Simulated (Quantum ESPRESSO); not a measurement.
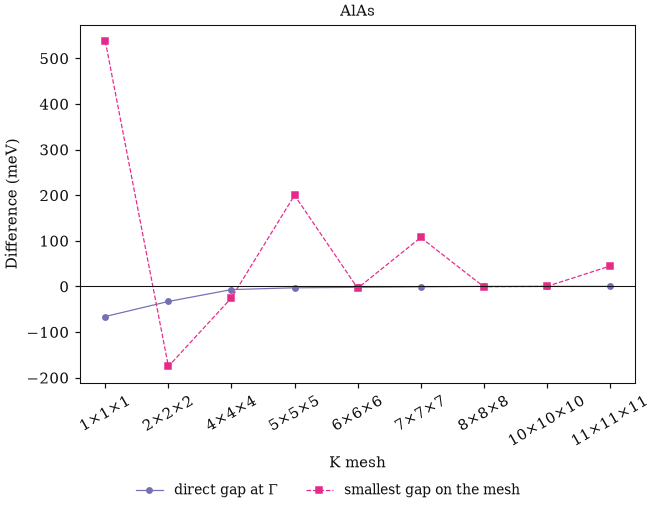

Gaps of zincblende AlAs, space group F-43m (No. 216), 2 atoms in the primitive cell (cubic a = 5.661 Å) as the k mesh is raised, all else fixed. The plot shows differences from the last run, and for the smallest gap from the finest mesh that holds both band edges. Method: PBE, GBRV 1.5 PBE, no spin polarisation, no spin-orbit coupling, 612 eV cutoff, Fermi-Dirac smearing of 0.1 eV (Quantum ESPRESSO 7.5).

Q: How well are these gaps converged with the k mesh?

A: The direct gap at Γ starts −66 meV from the last run and stays within 10 meV of it from 4×4×4 on. The smallest gap needs the band edges (Γ and X) on the mesh. The meshes that have them give 1.255 eV (2×2×2), 1.405 eV (4×4×4), 1.426 eV (6×6×6), 1.429 eV (8×8×8) and 1.430 eV (10×10×10), the last being the best value; the others give 1.968 eV (1×1×1), 1.630 eV (5×5×5), 1.537 eV (7×7×7) and 1.475 eV (11×11×11).

| k mesh | direct gap at Γ (eV) | smallest gap on the mesh (eV) |
| --- | --- | --- |
| 1×1×1 | 1.968 | 1.968 |
| 2×2×2 | 2.001 | 1.255 |
| 4×4×4 | 2.027 | 1.405 |
| 5×5×5 | 2.031 | 1.630 |
| 6×6×6 | 2.032 | 1.426 |
| 7×7×7 | 2.033 | 1.537 |
| 8×8×8 | 2.034 | 1.429 |
| 10×10×10 | 2.034 | 1.430 |
| 11×11×11 | 2.034 | 1.475 |

Spin-orbit coupling is left out, which matters for As. LDA, GGA and most meta-GGA functionals understate gaps.

Timing: 9 timed runs behind this (PBE single point; inputs of 2 atoms) took 3.9 to 10 s of wall time each (median 5.2 s), on one thread of Intel Xeon 6975P-C (Granite Rapids). Launch command: `OMP_NUM_THREADS=1 pw.x -in pw.in > pw.out`. The hosts were shared, so the times are rough.
